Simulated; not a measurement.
**Run report: Sn₄HO₈ (charge +1), geometry relaxation (part 3 of 3)**

Continued. System: Sn₄HO₈ (defect cell, 13 atoms in the cell, total charge +1). Method: DFT PBE, scalar-relativistic, plane waves, PAW, no spin polarisation; cutoff 420 eV, 3×3×3 k-mesh, Gaussian smearing of 0.02 eV. The structure derives from a Materials Project entry. It belongs to a series of runs on one base structure; here: H interstitial, charge +1, atoms relaxed.

Geometry of the input (Å; fractional positions):
```
0.0000  4.8272  -3.2382
0.0000  -4.8272  -3.2382
-4.8272  0.0000  3.2382
Sn 0.2500  0.7500  0.5000
Sn 0.7500  0.2500  0.5000
Sn -0.0000  -0.0000  1.0000
Sn 0.5000  0.5000  1.0000
O  0.5566  0.7500  0.8066
O  0.0566  0.2500  0.8066
O  0.9434  0.7500  0.1934
O  0.4434  0.2500  0.1934
O  0.5000  0.1934  0.6934
O  0.0000  0.6934  0.6934
O  0.5000  0.8066  0.3066
O  -0.0000  0.3066  0.3066
H  0.0900  0.6205  -0.0009
```

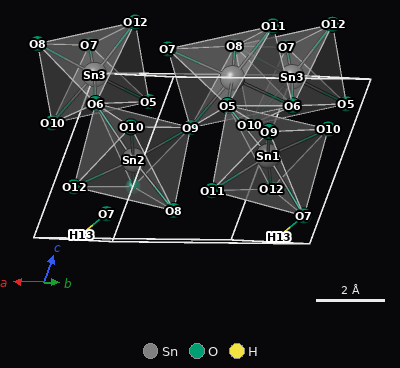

**Figure 1.** The geometry at step 5 of the log (polyhedral view of the cell of the calculation, seen at an oblique angle; polyhedra are completed across the faces of the cell; atoms are numbered from 1 in the order of the input).

### Output, continued
```
--- Relaxed structure (8 steps of the walk, 8 accepted, 0 SCFs on fresh bases) ---
  F+E_penalty+E_count = -28662.53174758 eV   max|allowed force component| = 9.715e-3 eV/Å
  atoms:
    - { symbol: Sn, position: [0.27998284807897234, 0.7620922858172214, 0.5258311864132358] }
    - { symbol: Sn, position: [0.7463572024424239, 0.2487074266273827, 0.4788069488443914] }
    - { symbol: Sn, position: [0.008448656342715355, 0.014254137567453251, 0.9912993060696242] }
    - { symbol: Sn, position: [0.49332576524932925, 0.4990995970587757, 0.99134437829219] }
    - { symbol: O, position: [0.5787501259960713, 0.7775066433373596, 0.840028753825295] }
    - { symbol: O, position: [0.05379870438841902, 0.29574376857759044, 0.8332572426558571] }
    - { symbol: O, position: [0.9627766822885794, 0.706380379411006, 0.15283320420422075] }
    - { symbol: O, position: [0.44463088715778076, 0.23509662231651124, 0.16351450501551454] }
    - { symbol: O, position: [0.48776588688981565, 0.19796200829784882, 0.6721638425287513] }
    - { symbol: O, position: [-0.009630161264759001, 0.7006366779807932, 0.6720729943587271] }
    - { symbol: O, position: [0.5315101293613369, 0.8108566169808314, 0.3272651814993129] }
    - { symbol: O, position: [0.032623241210601214, 0.31200353743343645, 0.32721974352966604] }
    - { symbol: H, position: [-0.020336316241286456, 0.5601448853937894, 0.023433865963213906] }
```

### Trajectory as extended XYZ (Å, eV, eV/Å), 8 frames, from step=1 to step=8
```
13
Lattice="0.0000 4.8272 -3.2382 0.0000 -4.8272 -3.2382 -4.8272 0.0000 3.2382" Properties=species:S:1:pos:R:3:forces:R:3 step=1 energy=-28660.02881
Sn   -2.4136   -2.4136   -1.6191   -1.2361   0.9666  -0.0794
Sn   -2.4136    2.4136   -1.6191    1.1504  -0.3824   0.2499
Sn   -4.8272    0.0000    3.2382   -0.3528  -1.3504  -0.5079
Sn   -4.8272    0.0000    0.0000    0.6614   0.4614   0.3233
O    -3.8935   -0.9337   -1.6191   -0.2378   0.2176   0.0076
O    -3.8935   -0.9337    1.6191   -0.2838  -1.0777  -0.3821
O    -0.9337    0.9337   -4.8572    0.6827   1.7261  -0.7939
O    -0.9337    0.9337   -1.6191    0.1477  -0.1083   0.0267
O    -3.3473    1.4799    0.0000    0.0703   0.0862   0.0007
O    -3.3473   -3.3473    0.0000   -1.1255   0.1963   0.6233
O    -1.4799   -1.4799   -3.2382    0.7881  -0.2052   0.3844
O    -1.4799   -1.4799    0.0000   -0.1048  -0.1623  -0.0371
H     0.0045   -2.5607   -2.3037   -0.1598  -0.3679   0.1846
13
Lattice="0.0000 4.8272 -3.2382 0.0000 -4.8272 -3.2382 -4.8272 0.0000 3.2382" Properties=species:S:1:pos:R:3:forces:R:3 step=2 energy=-28660.88535
Sn   -2.4889   -2.3678   -1.5993   -0.3540   0.0270   0.0550
Sn   -2.3455    2.3793   -1.5899    0.3201   0.0149   0.0615
Sn   -4.8506   -0.0743    3.1989    0.0983  -0.3130  -0.0803
Sn   -4.7965    0.0420   -0.0131    0.0741   0.0821   0.0304
O    -3.9360   -0.9031   -1.6274    0.0892  -0.0572  -0.1291
O    -3.9454   -1.0770    1.5735   -0.2333  -0.1511   0.0808
O    -0.8415    1.0988   -4.9140    0.6522   1.1279  -0.5023
O    -0.9017    0.9055   -1.6259   -0.0959   0.0124  -0.1537
O    -3.3279    1.4999    0.0081    0.0224  -0.1457   0.2481
O    -3.4680   -3.2992    0.0524   -0.1308   0.0940  -0.0892
O    -1.3817   -1.5196   -3.1920   -0.1022   0.0650  -0.2653
O    -1.5051   -1.5131    0.0043    0.0311   0.1879   0.1817
H     0.0028   -2.5592   -2.2937   -0.3712  -0.9444   0.5623
13
Lattice="0.0000 4.8272 -3.2382 0.0000 -4.8272 -3.2382 -4.8272 0.0000 3.2382" Properties=species:S:1:pos:R:3:forces:R:3 step=3 energy=-28661.58004
Sn   -2.5046   -2.3416   -1.5954   -0.3798   0.0473   0.1484
Sn   -2.3277    2.3733   -1.5854   -0.1931   0.3525  -0.0214
Sn   -4.8500   -0.0884    3.1786    0.6709  -0.3286  -0.6955
Sn   -4.7871    0.0642   -0.0308    0.2024  -0.6877   0.6684
O    -3.9408   -0.8884   -1.6414   -0.0893   0.1157  -0.0719
O    -3.9789   -1.1255    1.5563    0.0574   0.5900   0.3853
O    -0.7494    1.2263   -4.9556    0.9124   1.4057  -0.8084
O    -0.8983    0.8994   -1.6412   -0.1792   0.1039  -0.1805
O    -3.3097    1.4987    0.0199    0.0511  -0.2315   0.2712
O    -3.4961   -3.2809    0.0544    0.7499  -0.1824  -0.6467
O    -1.3730   -1.5063   -3.1998   -0.5799   0.3628  -0.5815
O    -1.5155   -1.4996    0.0127    0.0594   0.2809   0.1424
H    -0.0547   -2.7189   -2.1905   -1.2816  -1.8281   1.3898
13
Lattice="0.0000 4.8272 -3.2382 0.0000 -4.8272 -3.2382 -4.8272 0.0000 3.2382" Properties=species:S:1:pos:R:3:forces:R:3 step=4 energy=-28662.22701
Sn   -2.5148   -2.3116   -1.6055   -0.1608  -0.0373   0.0940
Sn   -2.3330    2.3829   -1.5991   -0.1036   0.1815  -0.1056
Sn   -4.8227   -0.0888    3.1423    0.4645   0.0136  -0.2358
Sn   -4.7757    0.0498   -0.0145    0.0127  -0.6458   0.3007
O    -3.9520   -0.8687   -1.6531   -0.0770   0.0326   0.0262
O    -3.9615   -1.1127    1.5634   -0.0346   0.4659   0.1193
O    -0.7418    1.2364   -4.9623    0.2845   0.4354  -0.2188
O    -0.9081    0.9081   -1.6568    0.0096   0.0334  -0.0442
O    -3.2909    1.4794    0.0280    0.0034  -0.1173   0.0425
O    -3.4395   -3.3089    0.0124    0.6490  -0.1158  -0.4576
O    -1.4339   -1.4490   -3.2384   -0.3566   0.2617  -0.2503
O    -1.5204   -1.4635    0.0089    0.0328   0.1896  -0.0111
H    -0.0916   -2.8413   -2.0435   -0.7240  -0.6975   0.7402
13
Lattice="0.0000 4.8272 -3.2382 0.0000 -4.8272 -3.2382 -4.8272 0.0000 3.2382" Properties=species:S:1:pos:R:3:forces:R:3 step=5 energy=-28662.46212
Sn   -2.5293   -2.3087   -1.6356   -0.0766  -0.0573  -0.0572
Sn   -2.3198    2.3902   -1.6394    0.0343   0.1787   0.0076
Sn   -4.7825   -0.0566    3.1343    0.0137   0.0156  -0.0983
Sn   -4.7728    0.0098   -0.0054   -0.1115  -0.2215   0.1846
O    -3.9862   -0.8903   -1.6583   -0.0147  -0.0777  -0.0126
O    -3.9591   -1.1087    1.5622   -0.0321   0.0557  -0.0070
O    -0.7864    1.1994   -4.9287    0.3499   0.3532  -0.1861
O    -0.8578    0.9491   -1.6620    0.0731   0.0533   0.0170
O    -3.2799    1.4530   -0.0134    0.0030   0.0163   0.0470
O    -3.3272   -3.3685   -0.0254    0.1550  -0.0196  -0.1750
O    -1.5013   -1.3972   -3.2604   -0.1490   0.0225  -0.1086
O    -1.5252   -1.4080   -0.0307   -0.0583   0.0007   0.0442
H    -0.1584   -2.8516   -1.8553   -0.1867  -0.3200   0.3438
13
Lattice="0.0000 4.8272 -3.2382 0.0000 -4.8272 -3.2382 -4.8272 0.0000 3.2382" Properties=species:S:1:pos:R:3:forces:R:3 step=6 energy=-28662.52648
Sn   -2.5400   -2.3208   -1.6698   -0.0039  -0.0990   0.0265
Sn   -2.3077    2.4022   -1.6684   -0.1061   0.0233  -0.0227
Sn   -4.7832   -0.0293    3.1361    0.0224   0.0018  -0.0375
Sn   -4.7858   -0.0248   -0.0029    0.0375  -0.0174   0.0432
O    -4.0359   -0.9411   -1.6699   -0.0505   0.0068   0.0006
O    -3.9951   -1.1404    1.5676   -0.0196  -0.0322  -0.0237
O    -0.7507    1.2240   -4.9157   -0.1240  -0.1038   0.0212
O    -0.8124    0.9921   -1.6705    0.0397   0.0182   0.0036
O    -3.2634    1.4141   -0.0425    0.0502   0.0390   0.0096
O    -3.2626   -3.4091   -0.0554    0.0222  -0.0115  -0.0445
O    -1.5594   -1.3661   -3.2818   -0.0099   0.0330  -0.0275
O    -1.5588   -1.3665   -0.0580   -0.0139   0.0148   0.0289
H    -0.1309   -2.8223   -1.6869    0.1557   0.1270   0.0214
13
Lattice="0.0000 4.8272 -3.2382 0.0000 -4.8272 -3.2382 -4.8272 0.0000 3.2382" Properties=species:S:1:pos:R:3:forces:R:3 step=7 energy=-28662.53140
Sn   -2.5401   -2.3259   -1.6715    0.0418  -0.0167  -0.0030
Sn   -2.3109    2.4014   -1.6719   -0.0178   0.0270   0.0084
Sn   -4.7850   -0.0280    3.1365   -0.0013  -0.0040  -0.0075
Sn   -4.7853   -0.0275   -0.0030   -0.0021  -0.0028   0.0011
O    -4.0510   -0.9554   -1.6712   -0.0095   0.0069  -0.0007
O    -4.0167   -1.1623    1.5664    0.0015  -0.0079  -0.0009
O    -0.7399    1.2360   -4.9108   -0.0114  -0.0187   0.0053
O    -0.7957    1.0066   -1.6714    0.0210  -0.0003   0.0009
O    -3.2493    1.4033   -0.0440    0.0054  -0.0047   0.0042
O    -3.2486   -3.4249   -0.0609    0.0088   0.0013  -0.0073
O    -1.5748   -1.3526   -3.2869   -0.0155   0.0038   0.0006
O    -1.5742   -1.3526   -0.0562   -0.0206  -0.0012  -0.0030
H    -0.1143   -2.8063   -1.6732   -0.0003   0.0176   0.0017
13
Lattice="0.0000 4.8272 -3.2382 0.0000 -4.8272 -3.2382 -4.8272 0.0000 3.2382" Properties=species:S:1:pos:R:3:forces:R:3 step=8 energy=-28662.53175
Sn   -2.5383   -2.3272   -1.6717    0.0014  -0.0058  -0.0003
Sn   -2.3113    2.4022   -1.6717   -0.0046   0.0039   0.0009
Sn   -4.7852   -0.0280    3.1365    0.0017  -0.0026  -0.0014
Sn   -4.7854   -0.0279   -0.0035    0.0022  -0.0019  -0.0002
O    -4.0550   -0.9594   -1.6716    0.0002   0.0016   0.0006
O    -4.0223   -1.1679    1.5663    0.0031  -0.0025   0.0001
O    -0.7378    1.2377   -4.9101    0.0063   0.0035   0.0004
O    -0.7893    1.0115   -1.6716    0.0025   0.0018  -0.0001
O    -3.2447    1.3989   -0.0439    0.0022   0.0007   0.0004
O    -3.2442   -3.4286   -0.0613    0.0010   0.0012  -0.0009
O    -1.5798   -1.3485   -3.2871   -0.0028   0.0021  -0.0006
O    -1.5796   -1.3486   -0.0564   -0.0033   0.0021   0.0005
H    -0.1131   -2.8021   -1.6721   -0.0097  -0.0040   0.0006
```

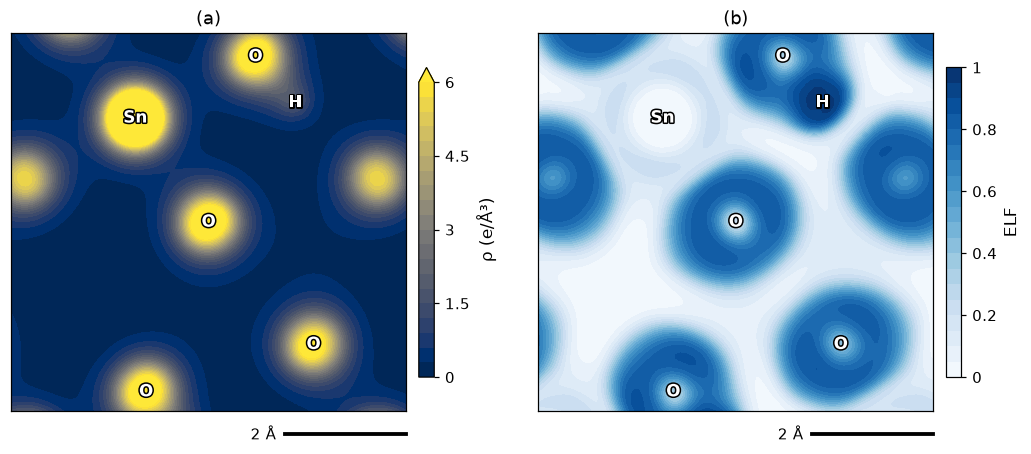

**Figure 2.** (a) valence charge density (pseudo); (b) electron localisation function on the (011̄) plane of the calculation cell. Atoms in the plane: Sn, O and H. Sn–O (2.10 Å): the density is about 0.6 e/Å³ at the midpoint; the ELF is about 0.25 at the midpoint. Sn–O (2.10 Å): ρ is about 0.6 e/Å³ halfway; the ELF is about 0.25 at the midpoint. Away from the nuclei the density in this plane falls to 0.01 e/Å³ at its lowest. In a PAW calculation such maps are meaningful between the atoms, not at the nuclei.

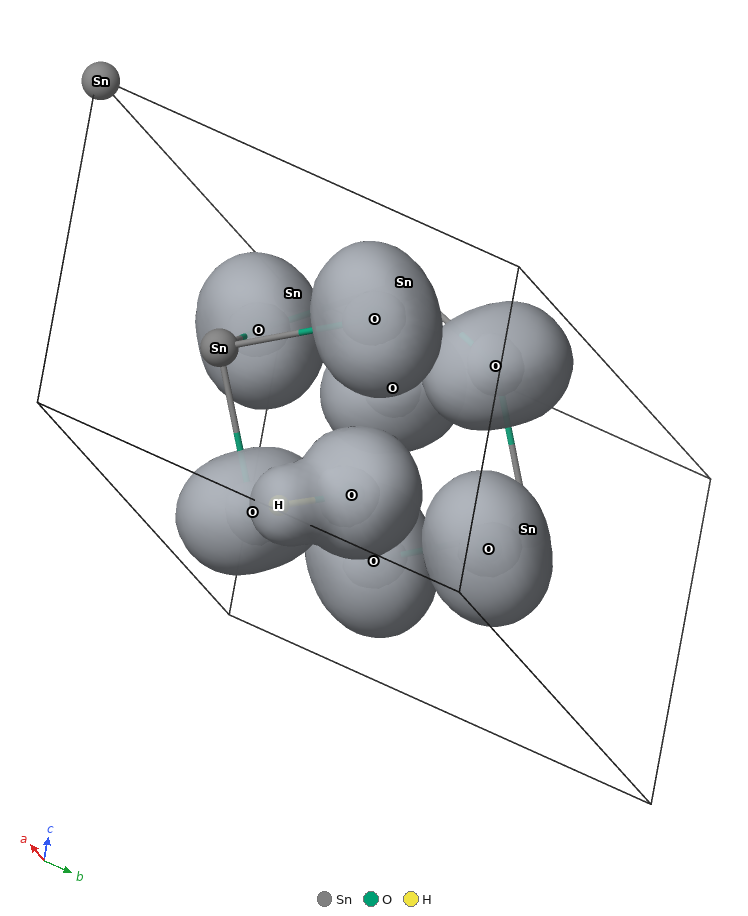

**Figure 3.** Isosurface of the electron localisation function at 0.7 (grey), seen at an oblique angle. Core shells and regions of very low density are left out. Sticks mark near contacts. The outline is the calculation cell. Sn–O (2.04 Å): the ELF is about 0.25 at the midpoint.

### Results in brief

```csv
quantity,value
outcome,converged
electrons treated,104
free energy,−28662.5317 eV
Fermi energy,9.061 eV
gap on the k-point mesh,1.03 eV
final volume,150.91 Å³
largest force (length of the vector) at the end,0.011 eV/Å
hardware,"4 threads of Intel Xeon (Granite Rapids), 16 GiB of memory available, shared host"
wall time,21 s (CPU time 79 s)
peak memory,0.62 GiB
```
